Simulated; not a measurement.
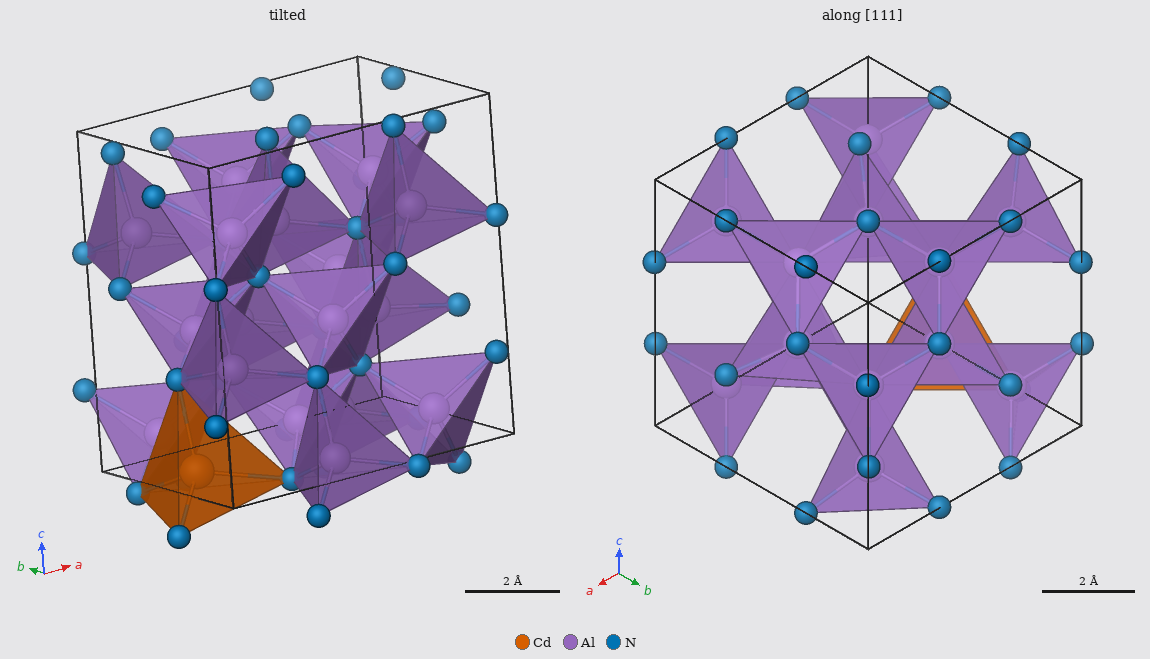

Drawn in the polyhedral manner and seen slightly off an axis and along [111]. The simulation cell is outlined; an atom on or near a face, edge or corner is repeated at each equivalent position. Some atoms of the next cells are drawn as well. Cell: a = 7.343 Å, b = 7.343 Å, c = 7.343 Å, α = 79.00°, β = 79.00°, γ = 79.00°.

Formula: Al17CdN18. Its lattice is rhombohedral (trigonal R), its space group R3m (No. 160). Cell content 17 Al, 1 Cd, 18 N; Z = 1. The polyhedra are AlN4 tetrahedra and CdN4 tetrahedra; they share corners. Around each Cd lie four N in a tetrahedral arrangement at about 2.1 Å. The Al atoms are each bonded to four N in a distorted tetrahedral arrangement at about 1.8 to 1.9 Å. Numbers of contacts at bonding distance: N 4. The bonds build a three-dimensional framework.

Provenance: a structure listed in the Materials Project, repeated into a supercell with a point defect put in. The atoms were relaxed in a fixed cell with the program, DFT PBEsol, scalar-relativistic, plane waves, PAW.

The PBEsol relaxation behind this (36 atoms in its input) took 53 s of wall time on 8 threads of Arm Neoverse N1, with a peak memory of 1.2 GiB. The command was `dft run input.yaml --threads 8 --pin off --max-ram 16384MiB --backend cpu --events-out ev --progress --plain --runs-dir out`. The host was shared, and the program was a development build.
